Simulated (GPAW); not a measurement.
# SnTe (Pm-3m) in GPAW: equation of state

How stiff is SnTe in PBE, and what volume does it want? The cell is scaled to several volumes.

Everything below comes from runs of GPAW 26.7.0. Logs are shortened: lines on timing, memory, paths and dates and some standing lists are left out, and cuts for length are marked. The log counts tension as positive stress, the text compression.

## Step 1: Starting point

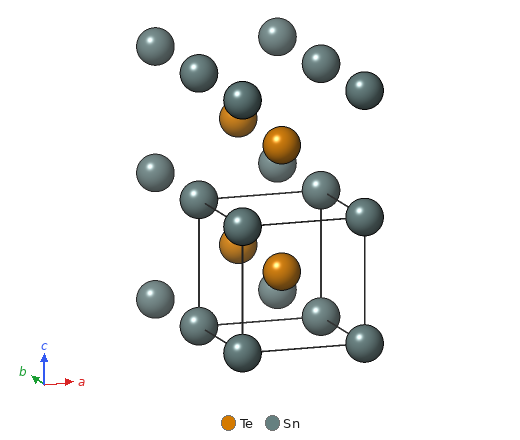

The structure, seen slightly off an axis (tellurium orange, tin teal).

Measurements of this composition are mostly on another form, of space group No. 225.

## Step 2: Equation of state, PBE

Input file run.py:

```python
from ase.eos import EquationOfState
from ase.io import Trajectory, read
from ase.units import GPa
from gpaw import GPAW, PW

atoms = read('POSCAR')

traj = Trajectory('eos.traj', 'w')
volumes, energies = [], []
for x in [0.94, 0.96, 0.98, 1.0, 1.02, 1.04, 1.06]:
    a = atoms.copy()
    a.set_cell(atoms.cell * x**(1 / 3), scale_atoms=True)
    calc = GPAW(mode=PW(600),
                xc='PBE',
                kpts={'size': (7, 7, 7), 'gamma': True},
                occupations={'name': 'fermi-dirac', 'width': 0.05},
                nbands=19,
                convergence={'density': 1e-05, 'energy': 1e-05},
                maxiter=150,
                txt=f'eos-{x:.2f}.txt')
    a.calc = calc
    energies.append(a.get_potential_energy(force_consistent=True))
    volumes.append(a.get_volume())
    p = -a.get_stress()[:3].mean() / GPa
    calc.write(f'eos-{x:.2f}.gpw')
    traj.write(a)
    print(f'{x:.2f} {volumes[-1]:10.4f} A^3 {energies[-1]:14.6f} eV {p:9.3f} GPa', flush=True)

v0, e0, B = EquationOfState(volumes, energies, eos='birchmurnaghan').fit()
print(f'V0 = {v0:.4f} A^3, E0 = {e0:.6f} eV, B0 = {B / GPa:.2f} GPa')
```

Input file POSCAR:

```
SnTe
1.0
    3.9047000000      0.0000000000      0.0000000000
    0.0000000000      3.9047000000      0.0000000000
    0.0000000000      0.0000000000      3.9047000000
Te Sn
1 1
Direct
    0.5000000000      0.5000000000      0.5000000000
    0.0000000000      0.0000000000      0.0000000000
```

Potentials or basis: GPAW PAW data sets (gpaw-data 1.2.1), pw.

Run with:

```console
OMP_NUM_THREADS=1 python run.py
```

Standard output:

```text
__  _  _
 | _ |_)|_||  |
 |__||  | ||/\| - 26.7.0

Input parameters:
  mode=PW(ecut=600.0),
  convergence={'density': 1e-05, 'energy': 1e-05},
  kpts=MonkhorstPack(size=(7, 7, 7), gamma=True),
  maxiter=150,
  nbands=19,
  occupations=Occupations(name='fermi-dirac', width=0.05),
  xc=XC(name='PBE')

Diagonalizing LCAO Hamiltonian
Converting LCAO to pw mode
   .--------.
  /|        |
 * |        |
 | |        |
 | |  Te    |
 | .--------.
 |/        /
 Sn-------*

Atoms  # Å, Bohr magnetons
|   | symbol |        x |        y |        z |    initial magnetic moments |
|---|--------|----------|----------|----------|-----------------------------|
| 0 |     Te | 1.912495 | 1.912495 | 1.912495 | ( 0.0000,  0.0000,  0.0000) |
| 1 |     Sn | 0.000000 | 0.000000 | 0.000000 | ( 0.0000,  0.0000,  0.0000) |

Unit cell  # Å
| periodic |        x |        y |        z |  lengths |    angles |
|----------|----------|----------|----------|----------|-----------|
|      yes | 3.824990 | 0.000000 | 0.000000 | 3.824990 | 90.000000 |
|      yes | 0.000000 | 3.824990 | 0.000000 | 3.824990 | 90.000000 |
|      yes | 0.000000 | 0.000000 | 3.824990 | 3.824990 | 90.000000 |

Number of symmetries: 48
Symmetry operations  # r_c * U_cc + t_c -> r_c
|    | kind |            matrix            |
|----|------|------------------------------|
|  0 |  E   |  1, 0, 0,  0, 1, 0,  0, 0, 1 |
|  1 |  σ   |  1, 0, 0,  0, 1, 0,  0, 0,-1 |
|  2 |  σ   |  1, 0, 0,  0, 0, 1,  0, 1, 0 |
|  3 |  C4  |  1, 0, 0,  0, 0, 1,  0,-1, 0 |
|  4 |  C4  |  1, 0, 0,  0, 0,-1,  0, 1, 0 |
|  5 |  σ   |  1, 0, 0,  0, 0,-1,  0,-1, 0 |
|  6 |  σ   |  1, 0, 0,  0,-1, 0,  0, 0, 1 |
|  7 |  C2  |  1, 0, 0,  0,-1, 0,  0, 0,-1 |
|  8 |  σ   |  0, 1, 0,  1, 0, 0,  0, 0, 1 |
|  9 |  C2  |  0, 1, 0,  1, 0, 0,  0, 0,-1 |
| 10 |  C3  |  0, 1, 0,  0, 0, 1,  1, 0, 0 |
| 11 |  S6  |  0, 1, 0,  0, 0, 1, -1, 0, 0 |
| 12 |  S6  |  0, 1, 0,  0, 0,-1,  1, 0, 0 |
| 13 |  C3  |  0, 1, 0,  0, 0,-1, -1, 0, 0 |
| 14 |  C4  |  0, 1, 0, -1, 0, 0,  0, 0, 1 |
| 15 |  S4  |  0, 1, 0, -1, 0, 0,  0, 0,-1 |
| 16 |  C3  |  0, 0, 1,  1, 0, 0,  0, 1, 0 |
| 17 |  S6  |  0, 0, 1,  1, 0, 0,  0,-1, 0 |
| 18 |  σ   |  0, 0, 1,  0, 1, 0,  1, 0, 0 |
| 19 |  C4  |  0, 0, 1,  0, 1, 0, -1, 0, 0 |
| 20 |  C2  |  0, 0, 1,  0,-1, 0,  1, 0, 0 |
| 21 |  S4  |  0, 0, 1,  0,-1, 0, -1, 0, 0 |
| 22 |  S6  |  0, 0, 1, -1, 0, 0,  0, 1, 0 |
| 23 |  C3  |  0, 0, 1, -1, 0, 0,  0,-1, 0 |
| 24 |  S6  |  0, 0,-1,  1, 0, 0,  0, 1, 0 |
| 25 |  C3  |  0, 0,-1,  1, 0, 0,  0,-1, 0 |
| 26 |  C4  |  0, 0,-1,  0, 1, 0,  1, 0, 0 |
| 27 |  σ   |  0, 0,-1,  0, 1, 0, -1, 0, 0 |
| 28 |  S4  |  0, 0,-1,  0,-1, 0,  1, 0, 0 |
| 29 |  C2  |  0, 0,-1,  0,-1, 0, -1, 0, 0 |
| 30 |  C3  |  0, 0,-1, -1, 0, 0,  0, 1, 0 |
| 31 |  S6  |  0, 0,-1, -1, 0, 0,  0,-1, 0 |
| 32 |  C4  |  0,-1, 0,  1, 0, 0,  0, 0, 1 |
| 33 |  S4  |  0,-1, 0,  1, 0, 0,  0, 0,-1 |
| 34 |  S6  |  0,-1, 0,  0, 0, 1,  1, 0, 0 |
| 35 |  C3  |  0,-1, 0,  0, 0, 1, -1, 0, 0 |
| 36 |  C3  |  0,-1, 0,  0, 0,-1,  1, 0, 0 |
| 37 |  S6  |  0,-1, 0,  0, 0,-1, -1, 0, 0 |
| 38 |  σ   |  0,-1, 0, -1, 0, 0,  0, 0, 1 |
| 39 |  C2  |  0,-1, 0, -1, 0, 0,  0, 0,-1 |
| 40 |  σ   | -1, 0, 0,  0, 1, 0,  0, 0, 1 |
| 41 |  C2  | -1, 0, 0,  0, 1, 0,  0, 0,-1 |
| 42 |  C2  | -1, 0, 0,  0, 0, 1,  0, 1, 0 |
| 43 |  S4  | -1, 0, 0,  0, 0, 1,  0,-1, 0 |
| 44 |  S4  | -1, 0, 0,  0, 0,-1,  0, 1, 0 |
| 45 |  C2  | -1, 0, 0,  0, 0,-1,  0,-1, 0 |
| 46 |  C2  | -1, 0, 0,  0,-1, 0,  0, 0, 1 |
| 47 |  i   | -1, 0, 0,  0,-1, 0,  0, 0,-1 |

BZ-sampling:
  Number of BZ points: 343
  Number of IBZ points: 20

  Monkhorst-Pack size: [7, 7, 7]
  Monkhorst-Pack shift: [0, 0, 0]

K-points  # in reciprocal-cell coordinates
|     |                                coordinates |     weight |
|-----|--------------------------------------------|------------|
|   0 | (  0.00000000,   0.00000000,   0.00000000) | 0.00291545 |
|   1 | (  0.14285714,   0.00000000,   0.00000000) | 0.01749271 |
|   2 | (  0.14285714,   0.14285714,   0.00000000) | 0.03498542 |
|   3 | (  0.14285714,   0.14285714,   0.14285714) | 0.02332362 |
|   4 | (  0.28571429,   0.00000000,   0.00000000) | 0.01749271 |
|   5 | (  0.28571429,   0.14285714,   0.00000000) | 0.06997085 |
|   6 | (  0.28571429,   0.14285714,   0.14285714) | 0.06997085 |
|   7 | (  0.28571429,   0.28571429,   0.00000000) | 0.03498542 |
|   8 | (  0.28571429,   0.28571429,   0.14285714) | 0.06997085 |
|   9 | (  0.28571429,   0.28571429,   0.28571429) | 0.02332362 |
| ... |                                            |            |
|  19 | (  0.42857143,   0.42857143,   0.42857143) | 0.02332362 |

Plane wave coefficients: 1880
Cutoff: 600.0 eV

Spin-components: 1 (collinear spins)
Bands:           19
Projectors:      11
Spin-degeneracy: 2
Datatype:        complex128

Parallelization:
  kpt:    1
  domain: 1
  band:   1

Density:
  Valence electrons: 20.0
  Components: 1
  Grid points: [24 24 24]
  Charge: 0.0  # |e|

Potential:
  Grid points: [24 24 24]

species:
  Te:
    name:    Tellurium
    Z:       52.0
    valence: 6
    core:    46
    charge:  0.0  # [|e|]
    compensation charges:
      type: gauss
      rc: 0.36  # [Å]
      lmax: 2
    cutoffs:
      filter: 2.09  # [Å]
      core: 3.17  # [Å]
    projectors
    | kind |    occ | energy [eV] | rcut [Å] |
    |------|--------|-------------|----------|
    |   5s |  2.000 |     -15.089 |    1.180 |
    |   5p |  4.000 |      -5.955 |    1.196 |
    |    s |        |      12.123 |    1.180 |
    |    p |        |      21.256 |    1.196 |
    |    d |        |       0.000 |    1.238 |

    Using partial waves for Te as LCAO basis

  Sn:
    name:    Tin
    Z:       50.0
    valence: 14
    core:    36
    charge:  0.0  # [|e|]
    compensation charges:
      type: gauss
      rc: 0.38  # [Å]
      lmax: 2
    cutoffs:
      filter: 2.23  # [Å]
      core: 2.35  # [Å]
    projectors
    | kind |    occ | energy [eV] | rcut [Å] |
    |------|--------|-------------|----------|
    |   5s |  2.000 |     -10.538 |    1.201 |
    |   5p |  2.000 |      -3.696 |    1.270 |
    |   4d | 10.000 |     -25.845 |    1.185 |
    |    s |        |      16.674 |    1.201 |
    |    p |        |      23.515 |    1.270 |
    |    d |        |       1.367 |    1.185 |

    Using partial waves for Sn as LCAO basis

Reference energy: -352801.376741  # eV

eigensolver:
  PPCG
  Converge bands: occupied
  niter=2

density mixing:
  MSR1-Mixer
  Pratt-step length: 0.05
  Maximum mixing coefficient: 0.75
  Old densities: 10
  SVD Regularization: 0.005
  Good broyden scale: 1.0
  Trust region scale: 1.0
  Backstep threshold: 4.0
  History deletion threshold: 6.0
  Fourier metric: weight=20.0, sigma=0.015

occupation numbers:
  Fermi-Dirac:
    width: 0.0500  # eV

poisson solver:
  ecut: 4800.0  # eV

xc functional:
  name: PBE with 2 nearest neighbor stencil

convergence criteria:
- Maximum integral of absolute [dens]ity change: 1e-05 electrons / valence electron
- Maximum [total energy] change in last 3 cyles: 1e-05 eV / valence electron
- Maximum integral of absolute [eigenst]ate change: 4e-08 eV^2 / valence electron
maximum number of iterations: 150

SCF iterations
|iter     | |      energy | eigst |  dens |
|---------|-|-------------|-------|-------|
|iter:   1| |   -7.375590 | -0.15 |       |
|iter:   2| |   -7.369291 | -2.26 | -1.56 |
|iter:   3| |   -7.340593 | -2.81 | -1.60 |
|iter:   4| |   -7.340888 | -4.08 | -2.11 |
|iter:   5| |   -7.341118 | -4.72 | -2.59 |
|iter:   6| |   -7.341132 | -5.99 | -3.27 |
|iter:   7| |   -7.341124c| -7.40c| -4.00 |
|iter:   8| |   -7.341125c| -7.92c| -4.86 |
|iter:   9| |   -7.341125c| -8.00c| -5.17c|

Converged in 9 steps
Energy contributions relative to reference atoms: (reference = -352801.376741)

Energy contributions:
  Kinetic:          10.952538
  Coulomb:         -10.652954
  Zero:              0.134024
  External:          0.000000
  Xc:               -7.768207
  Entropy:          -0.013051
  Spinorbit:         0.000000
  ----------------------------
  Free energy:      -7.347650
  Extrapolated:     -7.341125

dipole moment: (-12.953456, -12.953456, -12.953456)  # |e|*Ang

Fermi level: 7.201
Eigenvalues  # (at kpt = [0.000, 0.000, 0.000])
| band index |      eig [eV] | occ [0-2] |
|------------|---------------|-----------|
|          0 |       -14.284 |     2.000 |
|        ... |               |           |
|          2 |       -14.241 |     2.000 |
|          3 |       -14.241 |     2.000 |
|          4 |       -14.241 |     2.000 |
|          5 |        -5.506 |     2.000 |
|          6 |         2.169 |     2.000 |
|          7 |         5.351 |     2.000 |
[... 9 lines left out ...]
|         17 |        18.563 |     0.000 |
|         18 |        19.768 |     0.000 |

No gap
No difference between direct/indirect transitions

Stress tensor  # eV/Ang^3
|         x |         y |         z |
|-----------|-----------|-----------|
| -0.006356 |  0.000000 |  0.000000 |
|  0.000000 | -0.006356 |  0.000000 |
|  0.000000 |  0.000000 | -0.006356 |

# Writing to eos-0.94.gpw (mode='')
```

It took 88 s on 1 thread of Arm Neoverse V1, shared host; peak memory 0.21 GiB.

Results:

| Quantity | Value |
| --- | --- |
| Equilibrium volume | 28.66 Å³/atom |
| Bulk modulus | 39 GPa |
| Pressure derivative of the bulk modulus | 6.2 |

Energy against volume, from the lowest point:
| volume (Å³/atom) | energy (meV/atom) |
| --- | --- |
| 27.981 | 2.09 |
| 28.576 | 0.00 |
| 29.172 | 1.03 |
| 29.767 | 4.72 |
| 30.362 | 10.71 |
| 30.958 | 18.68 |
| 31.553 | 28.33 |

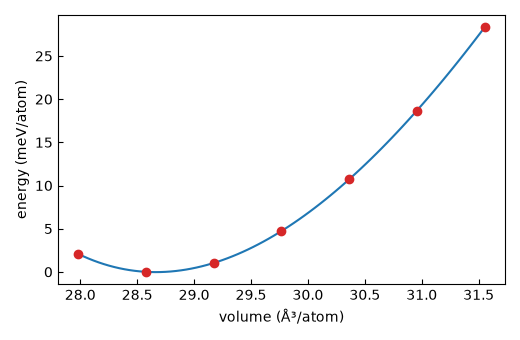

E(V) and its fit.

Spin-orbit coupling is left out, which matters for the levels of Te. PBE usually gives volumes a little too large and moduli too small.
